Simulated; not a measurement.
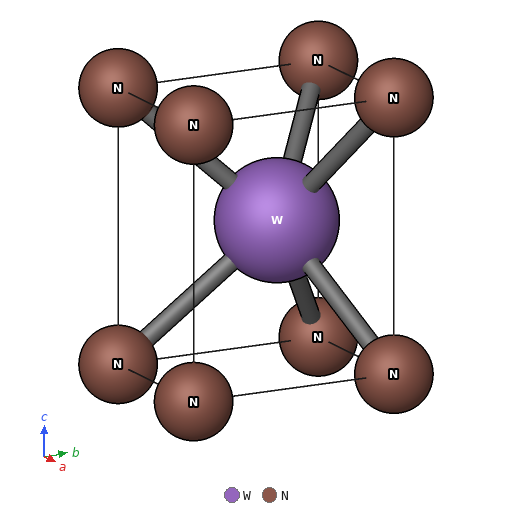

System: WN, space group P-6m2 (No. 187). The picture shows the cell.

Structure:
```xyz
2
Lattice="2.8900 0.0000 0.0000 -1.4450 2.5028 0.0000 0.0000 0.0000 2.8300" Properties=species:S:1:pos:R:3 pbc="T T T"
W     0.0000    1.6685    1.4150
N     0.0000    0.0000    0.0000
```

Calculation: deformation of a crystal at fixed volume, lengths along the axis scaled against those across it, fractional coordinates fixed, by plane-wave density functional theory with PAW datasets, free energies less that of the undisturbed cell; scalar-relativistic. Level: PBEsol, no spin polarisation.

wave cutoff 420 eV; k mesh 21×21×18; occupations Gaussian; smearing width 0.15 eV; k shift (0, 0, 0) (mesh steps); start as given; path axial; axis direction (0, 0, 1) (Cartesian unit vector).

What does the calculation give for the energy change against relative axial ratio? The relative axial ratio takes the values 0.80, 0.85, 0.92, 0.96, 1.00, 1.05, 1.10, 1.20, 1.30.

The energy change is 623 meV/atom at relative axial ratio 0.80 and 524 meV/atom at 1.30; the lowest computed point is at relative axial ratio 1.05 (−6 meV/atom), and no other minimum shows.

| axial ratio relative to the start | energy change (meV/atom) |
| --- | --- |
| 0.80 | 623 |
| 0.85 | 332 |
| 0.92 | 107 |
| 0.96 | 37 |
| 1.00 | 0 |
| 1.05 | −6 |
| 1.10 | 28 |
| 1.20 | 201 |
| 1.30 | 524 |

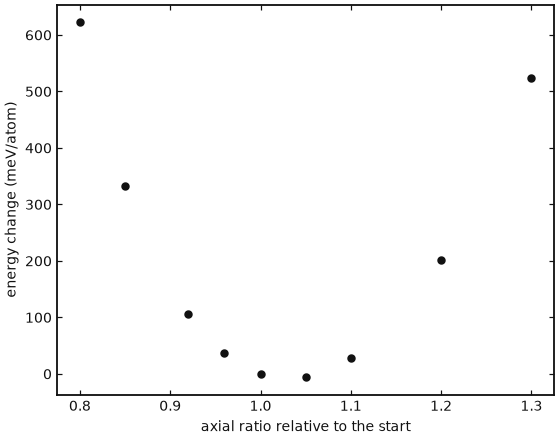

Keep in mind: no spin polarisation, a magnetic state may lie lower; reference crystal is not relaxed; the atomic fractions, and in a volume scan the shape, are frozen while scaling, which makes layered, chain and framework solids too stiff.

Time and hardware: 9 of the runs behind this (PBEsol single point; inputs of 2 atoms) took 7.3 to 11 s of wall time each (median 8.3 s), on one thread (processor not recorded). Launch command: `dft run input.yaml --threads 1 --pin off --max-ram 1228MiB --backend cpu --events-out ev --progress --plain --runs-dir out`. The program was a development build.
